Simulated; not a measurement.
System: V₂H, space group C2/m (No. 12).

Starting cell:
```
V H
1.0
     2.21120   -1.46600   -0.03320
     2.21120    1.46600   -0.03320
    -0.48990    0.00000    4.40030
V H
2 1
Direct
  0.76990 0.76990 0.73300
  0.23010 0.23010 0.26700
  0.50000 0.50000 0.00000
```

One of the inputs:
```
crystal:
  lattice:
    - [2.171119745, -1.4399664301, -0.0345292693]
    - [2.171119745, 1.4399664301, -0.0345292693]
    - [-0.4848408049, 0.0, 4.3224496258]
  atoms:
    - { symbol: V, position: [0.7701141733, 0.7701141733, 0.7331668502] }
    - { symbol: V, position: [0.2298858267, 0.2298858267, 0.2668331498] }
    - { symbol: H, position: [0.5, 0.5, 0.0] }
basis:
  ecutwfc: 500
kpoints:
  mp_grid: { grid: [18, 18, 10] }
hamiltonian:
  xc: r2scan
scf:
  occupations: { method: gaussian, width: 0.1 }
output:
  forces: true
  stress: true
  eigenvalues: true
relax:
  adjacent_minimum: "off"
  f_tol: 0.008
  max_steps: 50
  cell: { stress_tol: 0.08, p_target: 12.0 }
```

Run as:
```bash
dft run input.yaml --threads 1 --pin off --max-ram 2560MiB --backend cpu --events-out ev --progress --plain --runs-dir out
```

Method: volume, enthalpy and cell of a crystal along a series of hydrostatic pressures at zero temperature, keeping its symmetry; changes are against the given cell; the k mesh follows the cell and the gap; plane waves with PAW datasets, Γ-centred k mesh. Level: r2SCAN, no spin polarisation.

- wave cutoff: 500 eV
- occupations: Gaussian
- k mesh at zero pressure: 18×18×10
- smearing width at zero pressure: 0.1 eV

The change of b equals the change of a.

Predict the volume change and change of a against applied pressure. The applied pressure takes the values −1, 0, 1, 4, 12, 25, 50, 90 GPa.

The volume change falls from 0.50 % at applied pressure −1 GPa to −23.40 % at 90 GPa. The change of a falls from 0.16 % at applied pressure −1 GPa to −8.68 % at 90 GPa. The solid is metallic at every point.

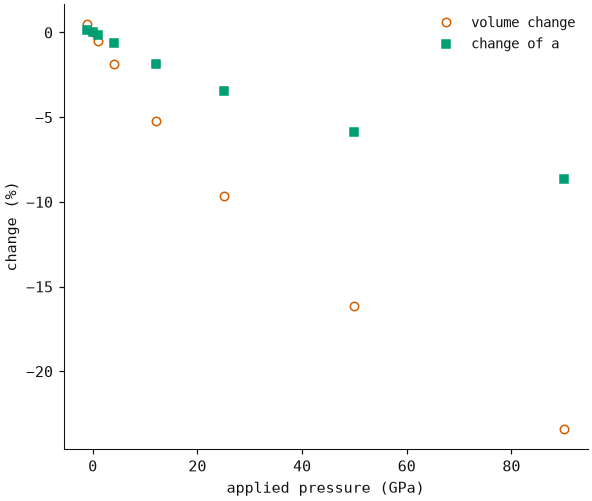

Limits of the calculation: far from the equilibrium volume.

Timing: 8 timed runs behind this (inputs of 3 atoms) took 3.4 to 4.8 min of wall time each (median 4 min), on one thread of Arm Neoverse V1. For example: r2SCAN cell relaxation, 4.3 min. The hosts were shared, and the program was a development build.
